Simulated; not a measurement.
# NbN: geometry relaxation (part 2 of 2)

Continued. System: NbN (slab, 8 atoms in the cell). Method: DFT PBEsol, scalar-relativistic, plane waves, PAW, no spin polarisation; cutoff 420 eV, 9×9×1 k-mesh, Gaussian smearing of 0.1 eV. The structure derives from an entry of the Crystallography Open Database. The input holds or restrains some coordinates. It belongs to a series of runs on one base structure; here: clean slab, lower half held.

Geometry of the input (Å; fractional positions):
```
3.0975  0.0000  0.0000
0.0000  3.0975  0.0000
0.0000  0.0000  23.5707
Nb 0.0000  0.0000  0.3606
N  0.5000  0.5000  0.3606
Nb 0.5000  0.5000  0.4535
N  0.0000  0.0000  0.4535
Nb 0.0000  0.0000  0.5465
N  0.5000  0.5000  0.5465
Nb 0.5000  0.5000  0.6394
N  0.0000  0.0000  0.6394
```

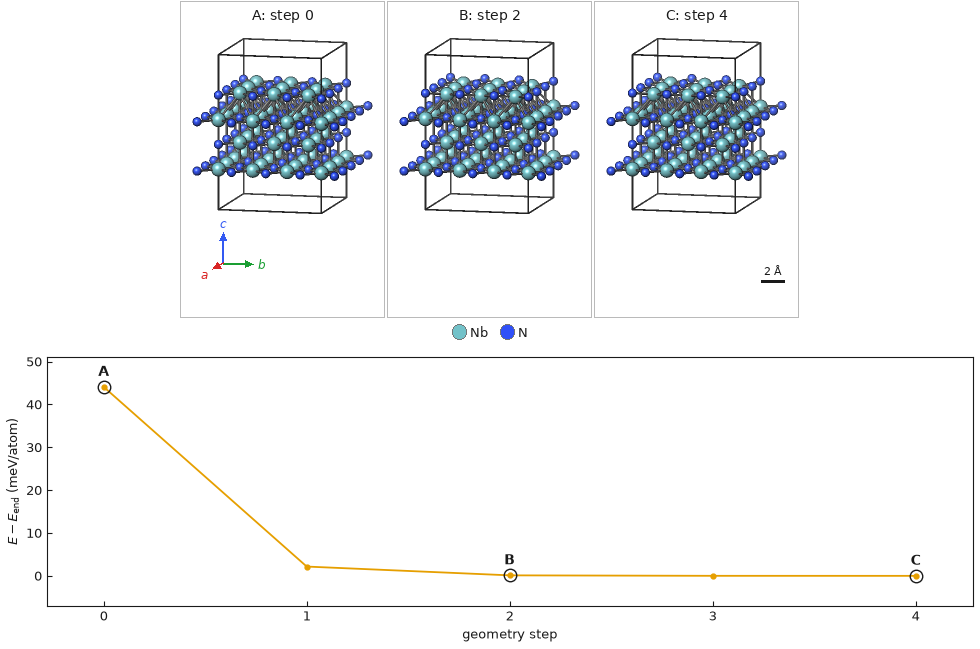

Figure 1. Frames of the restrained relaxation (ball-and-stick view of the 3 × 3 repeat of the cell, with the vacuum cut short, with bonded neighbours outside it, seen slightly off an axis) above the curves, on which the letters mark them (the first geometry is step 0 here and step 1 in the log).

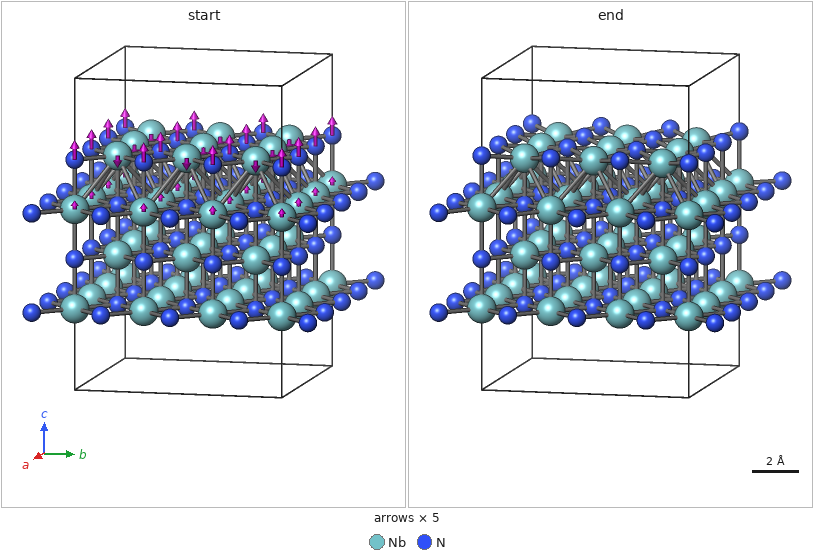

Figure 2. Before (left) and after (right) the restrained relaxation, at one scale (ball-and-stick view of the 3 × 3 repeat of the cell, with the vacuum cut short, with bonded neighbours outside it, seen slightly off an axis). The pink arrows give the displacements, magnified 5 times. The energy falls by 44.1 meV per atom in 4 geometry steps. Largest force component left free by the constraints: 2.5 eV/Å at the start, 0.0035 eV/Å at the end. The largest move is that of N8, 0.18 Å. Largest moves by element: N 0.18 Å, Nb 0.11 Å. The lattice vectors keep their values. Among the contacts that change: Nb5–Nb7 3.097 → 2.965 Å, N6–Nb7 2.190 → 2.058 Å, Nb5–N8 2.190 → 2.287 Å, N4–Nb5 2.190 → 2.270 Å. Among the angles that change: Nb7–N8–Nb7 180.0° → 165.0°, Nb5–N8–Nb7 90.0° → 82.5°, Nb5–N6–Nb5 180.0° → 176.9°. (Atoms are counted from 1 in the order of the input.)

```
WARN: The output density's exchange-correlation potential varies sharply where the density is thin. Do not read a vacuum level from v_tot or v_xc, or from such a field of the output density. On a cell that repeats whose density bears no net charge and no dipole along the vacuum's axis use v_es (v_loc + v_h of the components); under efield.dipole_correction with no amplitude use v_es + v_field, which holds any external_charges[].barrier, or the levels of the report's work_function block, which leave it out; under a non-zero efield.amplitude the vacuum is tilted and has no level; on a cell that repeats and bears such a dipole with no correction it is tilted too, and efield.dipole_correction with no amplitude gives each side of its ramp a level where efield: is served; in a cell that repeats whose density bears a net charge (total_charge, or a fill off its count) it is curved and has none; of a slab under crystal.periodic whose density bears no net charge use v_es, which has a level on each side, short of where the two are joined; of another it falls or rises all the way out and has none; of a slab beside external_charges read slab_vacuum_level instead, which it has where they leave it neutral. The grid or the basis barely resolves most such structure, and the values can differ between equally converged runs; as a rule a tighter scf.convergence.dr2_threshold does not remove it. Where the density itself ripples (under the LDA too) a higher basis.ecutwfc lessens it. The files hold the spikes' plane waves up to the density's cutoff. Files: v_tot_of_output_density and the like, and their columns of v_z.tsv (output.write_potential); v_xc_of_output_density and the like, and their columns of v_comp_z.tsv (output.write_potential_components). Measured: with its Gaussian average of σ = 0.25 Å subtracted twice, the exchange-correlation potential is over 0.1 eV at 955 of the grid points where the equally averaged density (valence and model cores) is under 1e-3 e/Å³, and 0.370 eV at the most among them, at an averaged density of 8.2e-8 e/Å³. The input density's (outcome.potential() and, of a run that writes arrays, v_tot and v_xc) is over 0.1 eV, so measured, at 4 points of its own thin density, 0.263 eV at the most. See output.write_potential in the manual, Limitations
SCF converged after 6 iterations
Free energy (F): -19503.194422 eV
Harris-Foulkes:  -19503.194422 eV  (|F-HF|=2.66e-9)
Internal energy: -19503.169036 eV  (E = F + TS)
E sigma→0 (E₀):  -19503.181729 eV
Entropy (-TS):   -0.025387 eV (-3.173 meV/atom)
Fermi energy:    5.525689 eV
Dipole field:    D = 0.007689 V/Å  (p = 0.009609 e·Å, saw-weighted, corrected)
Work function:   Φ+ = 3.2949 eV   Φ− = 3.4761 eV
Levels:          The Fermi level and band energies are counted from a zero that moves with the ramp; work functions are not
--- Per-component energies (eV) ---
  E_band       = -1098.412967
  E_kinetic    = 2100.364154
  E_local      = -80499.827427  (includes V_loc(G=0)·N_el)
  E_nonlocal   = 663.002605
  E_hartree    = 39150.519657
  E_xc         = -937.035280
  E_vxc        = -1155.583496  (∫ρ·V_xc dr)
  E_paw        = -12557.965143  (= ΣΔE_a)
  E_vpaw       = -507.411717  (= ΣTr[D̂ρ^β])
  E_aug_tail   = 0.000375  (compensation charges beyond the density's cutoff)
  E_efield     = 0.000037  (sawtooth field / dipole correction)
  E_vefield    = -0.004261  (∫n·V_field dr)
  E_ewald      = 32576.904754
  E_core_change = 0.867231  (= ΣΔE_core)
  E_smearing   = -0.025387  (= −TS)
  E_closure    = 0.000000  (closes the sum)
  Σ components = -19503.194422   (vs F -19503.194422, Δ=0.00e0)
--- Forces (eV/Å), atoms counted from 1 ---
  atom   1  Nb     0.00000000    -0.00000000     2.44237640
  atom   2  N     -0.00000000     0.00000000    -1.34210632
  atom   3  Nb    -0.00000000     0.00000000    -0.81719772
  atom   4  N     -0.00000000    -0.00000000    -0.28359144
  atom   5  Nb    -0.00000000     0.00000000    -0.00294304
  atom   6  N      0.00000000     0.00000000     0.00353413
  atom   7  Nb     0.00000000    -0.00000000     0.00136582
  atom   8  N     -0.00000000    -0.00000000    -0.00141560
  max |Σ_I F_I| component: 2.22e-5 eV/Å
--- Band table (eV; the first three rows and the last of 15) ---
  k-point 0: bands = ["-50.6089", "-50.5165", "-50.4788", "-50.3051", "-27.0748", "-26.9028", "-26.6003", "-26.6003", "-26.5925", "-26.4777", "-26.4777", "-26.3781", "-26.3781", "-26.2579", "-26.1928", "-26.1928", "-11.6640", "-11.2028", "-10.5212", "-10.2416", "-1.2903", "-0.6145", "0.7518", "0.8218", "1.1434", "1.2380", "1.2380", "1.4537", "1.5489", "1.5489", "2.3815", "2.3815", "2.6820", "2.6820", "2.6936", "3.4654", "4.3236", "4.3236", "4.9893", "5.6537", "5.9324", "5.9324", "6.0986", "6.6411"]
  k-point 1: bands = ["-50.6001", "-50.5123", "-50.4708", "-50.3039", "-27.0586", "-26.9297", "-26.7115", "-26.6226", "-26.5840", "-26.4805", "-26.4620", "-26.4570", "-26.3733", "-26.2655", "-26.2123", "-26.1930", "-11.4898", "-11.0499", "-10.3601", "-10.0866", "-1.3665", "-0.7678", "0.0705", "0.4240", "0.7161", "0.7295", "0.9962", "1.0040", "1.2127", "1.4484", "1.7552", "2.0696", "2.3730", "2.7541", "3.5359", "4.0765", "4.3489", "4.3570", "5.1532", "5.7433", "5.9426", "6.7287", "6.8068", "6.9095"]
  k-point 2: bands = ["-50.5769", "-50.5036", "-50.4481", "-50.3019", "-27.0585", "-27.0072", "-26.9001", "-26.7549", "-26.5898", "-26.5411", "-26.5210", "-26.4196", "-26.3622", "-26.3409", "-26.2092", "-26.1966", "-11.0284", "-10.6489", "-9.9324", "-9.6754", "-1.6866", "-1.4665", "-0.6763", "-0.6077", "-0.2240", "0.0001", "0.0055", "0.0374", "0.6876", "0.6986", "0.8547", "1.0265", "3.4734", "3.8842", "4.5099", "4.6533", "4.6936", "5.1754", "5.5591", "5.9519", "6.1380", "7.1589", "7.3514", "7.7647"]
  k-point 14: bands = ["-50.4718", "-50.4606", "-50.3487", "-50.2620", "-27.1192", "-27.1149", "-26.9943", "-26.9700", "-26.8087", "-26.7692", "-26.6910", "-26.6475", "-26.6408", "-26.5479", "-26.5318", "-26.4073", "-11.0865", "-10.9485", "-10.1225", "-9.8226", "-0.7727", "-0.6082", "-0.3897", "-0.3036", "-0.1395", "0.0266", "0.5407", "0.6120", "0.9267", "1.2298", "1.5110", "1.8583", "2.0549", "2.4958", "3.9544", "4.0649", "6.5311", "6.5391", "7.1614", "7.5322", "8.2719", "8.3112", "8.3856", "8.5027"]
--- Relaxed structure (5 steps of the walk, 5 accepted, 0 SCFs on fresh bases) ---
  F+E_penalty+E_count = -19503.19442207 eV   max|allowed force component| = 3.534e-3 eV/Å
  atoms:
    - { symbol: Nb, position: [0.0, 0.0, 0.36061652180000003] }
    - { symbol: N, position: [0.5, 0.5, 0.36061652180000003] }
    - { symbol: Nb, position: [0.5, 0.5, 0.45353884060000005] }
    - { symbol: N, position: [0.0, 0.0, 0.45353884060000005] }
    - { symbol: Nb, position: [4.9995001014623516e-18, 0.0, 0.5498426901382751] }
    - { symbol: N, position: [0.5, 0.5, 0.5473141184322261] }
    - { symbol: Nb, position: [0.5, 0.5, 0.6346336696223556] }
    - { symbol: N, position: [1.1070783988366925e-17, 0.0, 0.6468714661175353] }
```

Trajectory as extended XYZ (Å, eV, eV/Å), 5 frames, from step=1 to step=5
```
8
Lattice="3.0975 0.0000 0.0000 0.0000 3.0975 0.0000 0.0000 0.0000 23.5707" Properties=species:S:1:pos:R:3:forces:R:3 step=1 energy=-19502.84177
Nb    0.0000    0.0000    8.5000    0.0000   0.0000   2.5335
N     1.5487    1.5487    8.5000    0.0000   0.0000  -1.3794
Nb    1.5487    1.5487   10.6902    0.0000   0.0000  -0.8689
N     0.0000    0.0000   10.6902    0.0000   0.0000  -0.9740
Nb    0.0000    0.0000   12.8805    0.0000   0.0000   0.8689
N     1.5487    1.5487   12.8805    0.0000   0.0000   0.9740
Nb    1.5487    1.5487   15.0707    0.0000   0.0000  -2.5335
N     0.0000    0.0000   15.0707    0.0000   0.0000   1.3794
8
Lattice="3.0975 0.0000 0.0000 0.0000 3.0975 0.0000 0.0000 0.0000 23.5707" Properties=species:S:1:pos:R:3:forces:R:3 step=2 energy=-19503.17707
Nb    0.0000    0.0000    8.5000    0.0000   0.0000   2.4448
N     1.5487    1.5487    8.5000    0.0000   0.0000  -1.3743
Nb    1.5487    1.5487   10.6902    0.0000   0.0000  -0.9431
N     0.0000    0.0000   10.6902    0.0000   0.0000  -0.4014
Nb    0.0000    0.0000   12.9580    0.0000   0.0000  -0.3848
N     1.5487    1.5487   12.8740    0.0000   0.0000  -0.0794
Nb    1.5487    1.5487   14.9135    0.0000   0.0000   0.4347
N     0.0000    0.0000   15.1845    0.0000   0.0000   0.3002
8
Lattice="3.0975 0.0000 0.0000 0.0000 3.0975 0.0000 0.0000 0.0000 23.5707" Properties=species:S:1:pos:R:3:forces:R:3 step=3 energy=-19503.19348
Nb    0.0000    0.0000    8.5000    0.0000   0.0000   2.4519
N     1.5487    1.5487    8.5000    0.0000   0.0000  -1.3510
Nb    1.5487    1.5487   10.6902    0.0000   0.0000  -0.8289
N     0.0000    0.0000   10.6902    0.0000   0.0000  -0.2790
Nb    0.0000    0.0000   12.9673    0.0000   0.0000  -0.0838
N     1.5487    1.5487   12.8985    0.0000   0.0000   0.0285
Nb    1.5487    1.5487   14.9603    0.0000   0.0000  -0.0375
N     0.0000    0.0000   15.2351    0.0000   0.0000   0.0993
8
Lattice="3.0975 0.0000 0.0000 0.0000 3.0975 0.0000 0.0000 0.0000 23.5707" Properties=species:S:1:pos:R:3:forces:R:3 step=4 energy=-19503.19435
Nb    0.0000    0.0000    8.5000    0.0000   0.0000   2.4404
N     1.5487    1.5487    8.5000    0.0000   0.0000  -1.3458
Nb    1.5487    1.5487   10.6902    0.0000   0.0000  -0.8312
N     0.0000    0.0000   10.6902    0.0000   0.0000  -0.2963
Nb    0.0000    0.0000   12.9571    0.0000   0.0000   0.0220
N     1.5487    1.5487   12.8976    0.0000   0.0000   0.0393
Nb    1.5487    1.5487   14.9573    0.0000   0.0000  -0.0244
N     0.0000    0.0000   15.2459    0.0000   0.0000  -0.0040
8
Lattice="3.0975 0.0000 0.0000 0.0000 3.0975 0.0000 0.0000 0.0000 23.5707" Properties=species:S:1:pos:R:3:forces:R:3 step=5 energy=-19503.19442
Nb    0.0000    0.0000    8.5000    0.0000   0.0000   2.4424
N     1.5487    1.5487    8.5000    0.0000   0.0000  -1.3421
Nb    1.5487    1.5487   10.6902    0.0000   0.0000  -0.8172
N     0.0000    0.0000   10.6902    0.0000   0.0000  -0.2836
Nb    0.0000    0.0000   12.9602    0.0000   0.0000  -0.0029
N     1.5487    1.5487   12.9006    0.0000   0.0000   0.0035
Nb    1.5487    1.5487   14.9588    0.0000   0.0000   0.0014
N     0.0000    0.0000   15.2472    0.0000   0.0000  -0.0014
```

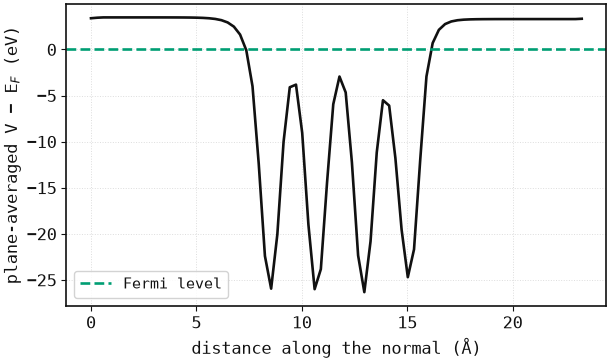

Figure 3. Plane average of the electrostatic potential energy of an electron across the cell, from the Fermi level. The vacuum level lies 3.29 eV above the Fermi level on the upper side and 3.48 eV on the lower.

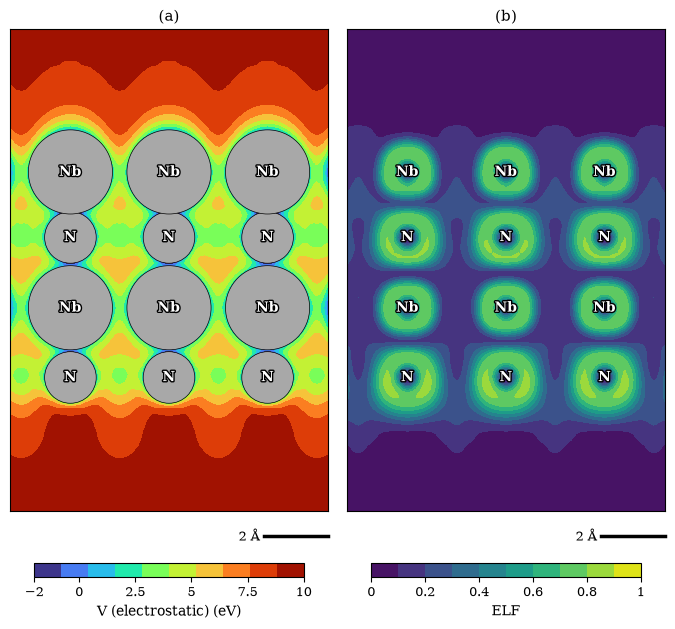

Figure 4. (a) electrostatic potential (local pseudopotential plus Hartree) felt by an electron; (b) ELF on the (010) plane of the calculation cell, a cut from vacuum to vacuum. Grey discs, where drawn, cover atomic cores. The section cuts through N and Nb sites. Nb–N (2.06 Å): the ELF is about 0.25 at the midpoint; no shared pair; the contact is polar. Nb–N (2.19 Å): the ELF is about 0.20 at the midpoint; a polar contact without a shared pair, in a metal. The strong features right at Nb lie inside the PAW spheres (semicore, d or f shells) and say nothing about bonding. In a PAW calculation such maps are meaningful between the atoms, not at the nuclei.

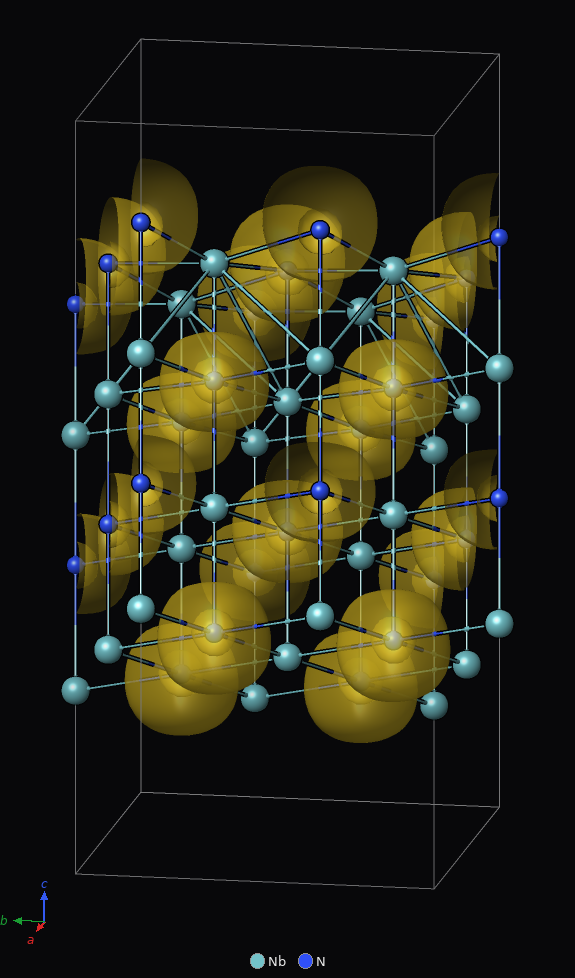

Figure 5. Isosurface of the ELF at 0.6 (yellow), seen at an oblique angle. Core shells and regions of very low density are left out. Sticks mark near contacts. Values along some short contacts: Nb–N (2.06 Å): the ELF is about 0.25 at the midpoint (a polar contact without a shared pair, in a metal). Nb–Nb (2.97 Å): the ELF is about 0.20 at the midpoint (no shared electron pair).

Time and hardware: a run of the PBEsol relaxation behind this (8 atoms in its input) took 20 s of wall time on 2 threads of Intel Xeon 6975P-C (Granite Rapids), with a peak memory of 0.55 GiB. Command: `dft run input.yaml --threads 2 --pin off --max-ram 5120MiB --backend cpu --events-out ev --progress --plain --runs-dir out`. The host was shared, and the program was a development build.
